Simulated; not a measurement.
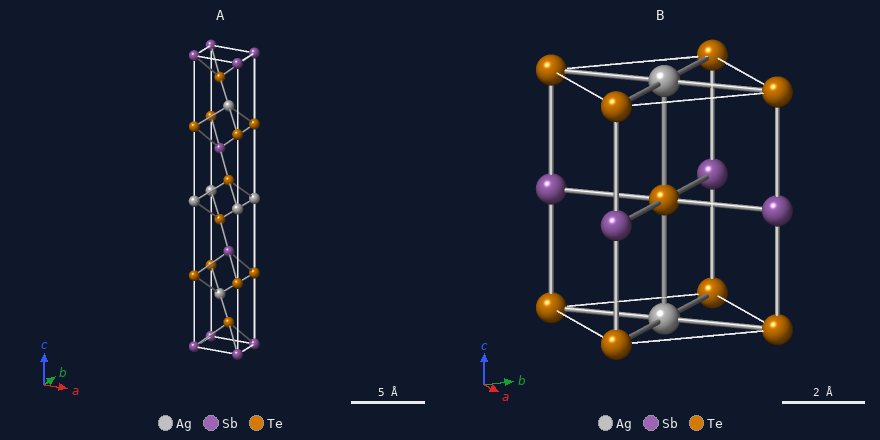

Two structures of AgSbTe2, each relaxed to rest (conventional cells in solid outline, small ones repeated, not to one scale). Method: DFT PBEsol, scalar-relativistic, plane waves, PAW, without spin polarisation.

**What are A and B?**

A: α-NaFeO₂ type, R-3m. B: 4 atoms a cell on a primitive tetragonal lattice, P4/mmm.

**Which of the two does the method prefer?**

A is lower, by 55 meV/atom at this level of theory (energies at zero smearing). Volumes: A 26.9, B 27.0 Å³/atom.

Run times: of two timed runs behind this, the shorter took 30 s of wall time and the longer 53 s, on 1 to 2 threads of Arm Neoverse V2 (where recorded). Some shared hosts; development build.
